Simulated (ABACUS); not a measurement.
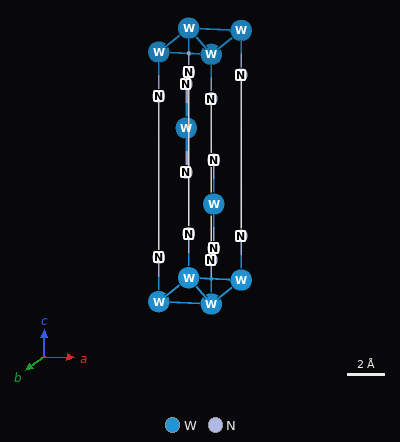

Fig. 1: The structure as given in the input (ball-and-stick view of the cell 3 times as large as that of the calculation, set on its symmetry axes, seen at an oblique angle).

# Single-point calculation of WN2 (part 1 of 2)

System: WN2 (R-3m, 3 atoms in the cell).
Method: Kohn-Sham DFT of a periodic cell, PBE, PseudoDojo NC SR 0.4.1 PBE standard, no spin polarisation (ABACUS 3.10.1).

The structure derives from an entry of the Crystallography Open Database.

Input:
```
INPUT_PARAMETERS
suffix              WN2
calculation         scf
basis_type          lcao
pseudo_dir          ./
orbital_dir         ./
symmetry            1
dft_functional      pbe
ecutwfc             100
pseudo_rcut         10
nspin               1
nbands              16
ks_solver           genelpa
smearing_method     fd
smearing_sigma      0.00367493
scf_thr             1e-07
scf_nmax            100
mixing_type         broyden
mixing_beta         0.7
cal_force           1
cal_stress          1
out_mul             1
out_chg             1
out_pot             2
out_elf             1
```

File STRU:
```
ATOMIC_SPECIES
W 183.8400 W.upf
N 14.0070 N.upf

NUMERICAL_ORBITAL
W_confined-atom_7au_2s1p1d.orb
N_confined-atom_6au_1s1p.orb

LATTICE_CONSTANT
1.8897261246

LATTICE_VECTORS
1.4450000000 0.8342711390 5.4666666667
-1.4450000000 0.8342711390 5.4666666667
0.0000000000 -1.6685422780 5.4666666667

ATOMIC_POSITIONS
Direct

W
0.0
1
0.0000000000 0.0000000000 0.0000000000 1 1 1

N
0.0
2
0.8230000000 0.8230000000 0.8230000000 1 1 1
0.1770000000 0.1770000000 0.1770000000 1 1 1
```

File KPT:
```
K_POINTS
0
Gamma
11 11 11 0 0 0
```

Hardware: 4 threads of AMD EPYC (Zen 3), 24 GiB of memory available, shared host.

Command:
```bash
OMP_NUM_THREADS=1 mpirun -np 4 abacus > log
```

The program's output:
```
ABACUS v3.10.1

               Atomic-orbital Based Ab-initio Computation at UStc

 ------------------------------------------------------------------------------------

 READING GENERAL INFORMATION
                           global_out_dir = OUT.WN2/
                           global_in_card = INPUT
                               pseudo_dir = ./
                              orbital_dir = ./
                                    DSIZE = 4
                                    GSIZE = 1

 READING UNITCELL INFORMATION
                                    ntype = 2
                  lattice constant (Bohr) = 1.88973
              lattice constant (Angstrom) = 1

 READING ATOM TYPE 1
                               atom label = W
                      L=0, number of zeta = 2
                      L=1, number of zeta = 1
                      L=2, number of zeta = 1
             number of atom for this type = 1

 READING ATOM TYPE 2
                               atom label = N
                      L=0, number of zeta = 1
                      L=1, number of zeta = 1
             number of atom for this type = 2

                        TOTAL ATOM NUMBER = 3
DIRECT COORDINATES
    atom                   x                   y                   z     mag                  vx                  vy                  vz
taud_W1            0.0000000000        0.0000000000        0.0000000000  0.0000        0.0000000000        0.0000000000        0.0000000000
taud_N1            0.8230000000        0.8230000000        0.8230000000  0.0000        0.0000000000        0.0000000000        0.0000000000
taud_N2            0.1770000000        0.1770000000        0.1770000000  0.0000        0.0000000000        0.0000000000        0.0000000000

                          Volume (Bohr^3) = 266.837
                             Volume (A^3) = 39.5411

 Lattice vectors: (Cartesian coordinate: in unit of a_0)
               +1.445           +0.834271            +5.46667
               -1.445           +0.834271            +5.46667
                   +0            -1.66854            +5.46667
 Reciprocal vectors: (Cartesian coordinate: in unit of 2 pi/a_0)
            +0.346021           +0.199775          +0.0609756
            -0.346021           +0.199775          +0.0609756
                   +0            -0.39955          +0.0609756
 The esolver type has been set to : ksdft_lcao

                PAO radial cut off (Bohr) = 10

 Read in pseudopotential file is W.upf
                     pseudopotential type = NC
          exchange-correlation functional = PBE
                 nonlocal core correction = 1
                        valence electrons = 14
                                     lmax = 3
                           number of zeta = 4
                     number of projectors = 8
                           L of projector = 0
                           L of projector = 0
                           L of projector = 1
                           L of projector = 1
                           L of projector = 2
                           L of projector = 2
                           L of projector = 3
                           L of projector = 3
                PAO radial cut off (Bohr) = 10

 Read in pseudopotential file is N.upf
                     pseudopotential type = NC
          exchange-correlation functional = PBE
                 nonlocal core correction = 1
                        valence electrons = 5
                                     lmax = 1
                           number of zeta = 2
                     number of projectors = 4
                           L of projector = 0
                           L of projector = 0
                           L of projector = 1
                           L of projector = 1
     initial pseudo atomic orbital number = 18

 SETUP THE ELECTRONS NUMBER
             electron number of element W = 14
       total electron number of element W = 14
             electron number of element N = 5
       total electron number of element N = 10
            AUTOSET number of electrons:  = 24
                           occupied bands = 12
                                   NLOCAL = 18
                                   NBANDS = 16
                                   NBANDS = 16
                                   NLOCAL = 18

%%%%%%%%%%%%%%%%%%%%%%%%%%%%%%%%%%%%%%%%%%%%%%%%%%%%%%%%%%%%%%%%%%%%%%%%%%%%%%%%%%%%%%%%%%%%%%%%%%%%%%%%%%
 Warning: the number of valence electrons in pseudopotential > 6 for W: [Xe] 4f14 5d4 6s2
 Pseudopotentials with additional electrons can yield (more) accurate outcomes, but may be less efficient.
 If you're confident that your chosen pseudopotential is appropriate, you can safely ignore this warning.
%%%%%%%%%%%%%%%%%%%%%%%%%%%%%%%%%%%%%%%%%%%%%%%%%%%%%%%%%%%%%%%%%%%%%%%%%%%%%%%%%%%%%%%%%%%%%%%%%%%%%%%%%%

 SETUP THE PLANE WAVE BASIS
 energy cutoff for charge/potential (unit:Ry) = 400
            fft grid for charge/potential = [ 72, 72, 72 ]
                        fft grid division = [ 3, 3, 3 ]
        big fft grid for charge/potential = [ 24, 24, 24 ]
                                     nbxx = 3456
                                     nrxx = 93312

 SETUP PLANE WAVES FOR CHARGE/POTENTIAL
                    number of plane waves = 36107
                         number of sticks = 1827

 PARALLEL PW FOR CHARGE/POTENTIAL
     PROC   COLUMNS(POT)             PW
        1            457           9027
        2            457           9027
        3            457           9027
        4            456           9026
 --------------- sum -------------------
        4           1827          36107
                            number of |g| = 2608
                                  max |g| = 36.181
                                  min |g| = 0.163359

----------- Double Check Mixing Parameters Begin ------------
mixing_type: broyden
mixing_beta: 0.7
mixing_gg0: 1
mixing_gg0_min: 0.1
mixing_ndim: 8
----------- Double Check Mixing Parameters End ------------

 LATTICE VECTORS: (CARTESIAN COORDINATE: IN UNIT OF A0)
               +1.445           +0.834271            +5.46667
               -1.445           +0.834271            +5.46667
                   +0            -1.66854            +5.46667
                       right hand lattice = 1
                                   NORM_A = 5.71563
                                   NORM_B = 5.71563
                                   NORM_C = 5.71563
                           ALPHA (DEGREE) = 29.2883
                           BETA  (DEGREE) = 29.2883
                           GAMMA (DEGREE) = 29.2883

 The lattice vectors have been changed (STRU_SIMPLE.cif)

(for optimal symmetric configuration:)
                             BRAVAIS TYPE = 7
                     BRAVAIS LATTICE NAME = 07. Rhombohedral (Trigonal) cell
                                    ibrav = 7
                                    IBRAV = 7
                                  BRAVAIS = TRIGONAL (RHOMBOEDRIC) CELL
                       LATTICE CONSTANT A = 5.71563
                               COS(ALPHA) = 0.872169
Original cell was already a primitive cell.
                        ROTATION MATRICES = 12
              PURE POINT GROUP OPERATIONS = 12
                   SPACE GROUP OPERATIONS = 12
                                       C2 = 3
                                       C3 = 2
                                       C4 = 0
                                       C6 = 0
                                       S1 = 3
                                       S3 = 0
                                       S4 = 0
                                       S6 = 2
                              POINT GROUP = D_3d
                                       C2 = 3
                                       C3 = 2
                                       C4 = 0
                                       C6 = 0
                                       S1 = 3
                                       S3 = 0
                                       S4 = 0
                                       S6 = 2
               POINT GROUP IN SPACE GROUP = D_3d

 SETUP K-POINTS
                                    nspin = 1
                   Input type of k points = Monkhorst-Pack(Gamma)
                                   nkstot = 1331
                       right hand lattice = 1
(for reciprocal lattice: )
                             BRAVAIS TYPE = 7
                     BRAVAIS LATTICE NAME = 07. Rhombohedral (Trigonal) cell
                                    ibrav = 7
                       right hand lattice = 1
(for k-lattice: )
                             BRAVAIS TYPE = 7
                     BRAVAIS LATTICE NAME = 07. Rhombohedral (Trigonal) cell
                                    ibrav = 7
                       right hand lattice = 1
                        ROTATION MATRICES = 12
                               nkstot_ibz = 146
K-POINTS REDUCTION ACCORDING TO SYMMETRY
     IBZ    DIRECT_X    DIRECT_Y    DIRECT_Z  WEIGHT  ibz2bz
       1  0.00000000  0.00000000  0.00000000  0.0008       0
       2  0.09090909  0.00000000  0.00000000  0.0045       1
       3  0.18181818  0.00000000  0.00000000  0.0045       2
       4  0.27272727  0.00000000  0.00000000  0.0045       3
       5  0.36363636  0.00000000  0.00000000  0.0045       4
       6  0.45454545  0.00000000  0.00000000  0.0045       5
       7  0.09090909  0.09090909  0.00000000  0.0045      12
       8  0.18181818  0.09090909  0.00000000  0.0090      13
       9  0.27272727  0.09090909  0.00000000  0.0090      14
      10  0.36363636  0.09090909  0.00000000  0.0090      15
      11  0.45454545  0.09090909  0.00000000  0.0090      16
      12 -0.09090909  0.45454545  0.00000000  0.0090      17
      13 -0.09090909  0.36363636  0.00000000  0.0090      18
      14 -0.09090909  0.27272727  0.00000000  0.0090      19
      15 -0.09090909  0.18181818  0.00000000  0.0090      20
      16 -0.09090909  0.09090909  0.00000000  0.0045      21
      17  0.18181818  0.18181818  0.00000000  0.0045      24
      18  0.27272727  0.18181818  0.00000000  0.0090      25
      19  0.36363636  0.18181818  0.00000000  0.0090      26
      20  0.45454545  0.18181818  0.00000000  0.0090      27
      21 -0.18181818  0.45454545  0.00000000  0.0090      28
      22 -0.18181818  0.36363636  0.00000000  0.0090      29
      23 -0.18181818  0.27272727  0.00000000  0.0090      30
      24 -0.18181818  0.18181818  0.00000000  0.0045      31
      25  0.27272727  0.27272727  0.00000000  0.0045      36
      26  0.36363636  0.27272727  0.00000000  0.0090      37
      27  0.45454545  0.27272727  0.00000000  0.0090      38
      28 -0.27272727  0.45454545  0.00000000  0.0090      39
      29 -0.27272727  0.36363636  0.00000000  0.0090      40
      30 -0.27272727  0.27272727  0.00000000  0.0045      41
[... 116 further k points ...]

                               nkstot now = 146
[... K-POINTS DIRECT COORDINATES: 146 rows ...]

           k-point number in this process = 146
       minimum distributed K point number = 146
[... stars of the k points ...]

[... K-POINTS CARTESIAN COORDINATES: 146 rows ...]

[... K-POINTS DIRECT COORDINATES: 146 rows ...]

 SETUP PLANE WAVES FOR WAVE FUNCTIONS
     energy cutoff for wavefunc (unit:Ry) = 100
              fft grid for wave functions = [ 72, 72, 72 ]
                    number of plane waves = 6361
                         number of sticks = 569

 PARALLEL PW FOR WAVE FUNCTIONS
     PROC   COLUMNS(POT)             PW
        1            142           1590
        2            142           1590
        3            143           1591
        4            142           1590
 --------------- sum -------------------
        4            569           6361

 SET NONLOCAL PSEUDOPOTENTIAL PROJECTORS
 SET NONLOCAL PSEUDOPOTENTIAL PROJECTORS
 max number of nonlocal projetors among all species is 8

 -------------------------------------------
 SELF-CONSISTENT
 -------------------------------------------

 SETUP SEARCHING RADIUS FOR PROGRAM TO SEARCH ADJACENT ATOMS
                  longest orb rcut (Bohr) = 7
   longest nonlocal projector rcut (Bohr) = 2.06
                     search radius (Bohr) = 18.1
              searching radius is (Bohr)) = 18.1
         searching radius unit is (Bohr)) = 1.89
                         PeriodicBoundary = 1
                        Radius(unit:lat0) = 9.59
                                   glayer = [ 5, 5, 5 ]
                             glayer_minus = [ 4, 4, 4 ]

Find the coordinate range of the input atom(unit:lat0).
                                  min_tau = [ -11.6, -13.3, -65.6 ]
                                  max_tau = [ 11.6, 13.3, 79.1 ]
                                BoxNumber = [ 9, 9, 9 ]

 SETUP EXTENDED REAL SPACE GRID FOR GRID INTEGRATION
                          real space grid = [ 72, 72, 72 ]
                 big cell numbers in grid = [ 24, 24, 24 ]
             meshcell numbers in big cell = [ 3, 3, 3 ]
                        extended fft grid = [ 36, 36, 36 ]
                dimension of extened grid = [ 97, 97, 97 ]
                            UnitCellTotal = 125
              Atom number in sub-FFT-grid = 3
    Local orbitals number in sub-FFT-grid = 18
                                ParaV.nnr = 3711
                                 init_chg = atomic

 LCAO ALGORITHM --------------- ION=   1  ELEC=   1--------------------------------

 Density error is 0.0676511734409
----------------------------------------------------------
     Energy           Rydberg                 eV
----------------------------------------------------------
 E_KohnSham     -192.3647238607      -2617.2563387026
 E_Harris       -192.3479181858      -2617.0276857653
 E_Fermi        0.8892640915         12.0990586708
----------------------------------------------------------

 LCAO ALGORITHM --------------- ION=   1  ELEC=   2--------------------------------

 Density error is 0.0897810648199
----------------------------------------------------------
     Energy           Rydberg                 eV
----------------------------------------------------------
 E_KohnSham     -192.1357530312      -2614.1410307446
 E_Harris       -189.7655150741      -2581.8922889129
 E_Fermi        0.8982228788         12.2209492260
----------------------------------------------------------

 LCAO ALGORITHM --------------- ION=   1  ELEC=   3--------------------------------

 Density error is 0.116263281835
----------------------------------------------------------
     Energy           Rydberg                 eV
----------------------------------------------------------
 E_KohnSham     -192.3198344361      -2616.6455867482
 E_Harris       -195.3257922720      -2657.5437412634
 E_Fermi        0.9271495039         12.6145161508
----------------------------------------------------------

 LCAO ALGORITHM --------------- ION=   1  ELEC=   4--------------------------------

 Density error is 0.0219947469989
```

Time and hardware: the PBE single point behind this (3 atoms in its input) took 11 s on 4 MPI ranks of AMD EPYC 7B13 (Zen 3). The machine was shared with other jobs, which can slow a run.
